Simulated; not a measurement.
The compound is GeO2 (space group P3_121, No. 152), taken as the end point of a relaxation with the program, DFT PBE, scalar-relativistic, plane waves, PAW.

```xyz
9
Lattice="5.0919 0.0000 0.0000 -2.5459 4.4097 0.0000 0.0000 0.0000 5.7682" Properties=species:S:1:pos:R:3 pbc="T T T"
Ge    2.3199    0.0000    1.9227
Ge   -1.1599    2.0091    3.8455
Ge    1.3860    2.4006    0.0000
O     1.2638    1.3152    1.3954
O     3.3210    0.4368    3.3182
O     3.0531    2.6576    5.2409
O     0.5071    1.7521    4.3728
O    -1.2822    3.0945    2.4501
O     0.7750    3.9728    0.5273
```

Bonds are taken as Ge–O below 2 Å; no other contact counts. The graph is simplified in the usual way: terminal and isolated atoms are pruned, two-connected atoms become edges.

What net does this leave?

The result is a uninodal 4-connected, three-periodic net: Ge is a 4-connected node. O becomes part of the edges. It is the qtz net, known from quartz. It is a single net, without interpenetration.

```csv
node,links,point symbol,coordination sequence
Ge,4,6⁴·8²,4 12 30 52 80 116 156 204
```

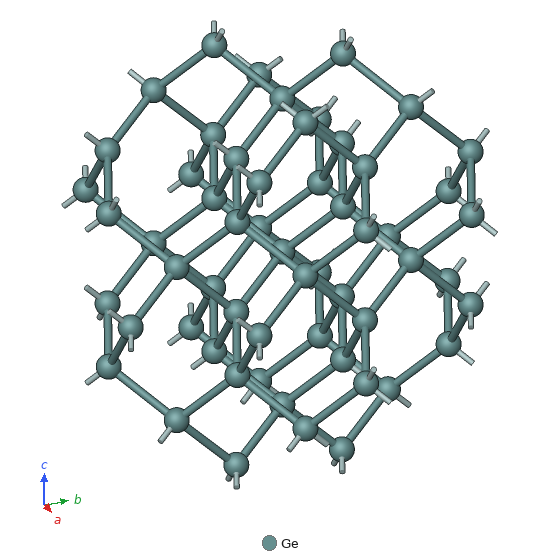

Nodes are coloured by element. Edges to nodes outside the piece are drawn as stubs.

A run of the PBE cell relaxation behind this (9 atoms in its input) took 61 s of wall time on 2 threads of Arm Neoverse V1, with a peak memory of 0.43 GiB. Command: `dft run input.yaml --threads 2 --pin off --max-ram 5120MiB --backend cpu --events-out ev --progress --plain --runs-dir out`. The host was shared, and the program was a development build.
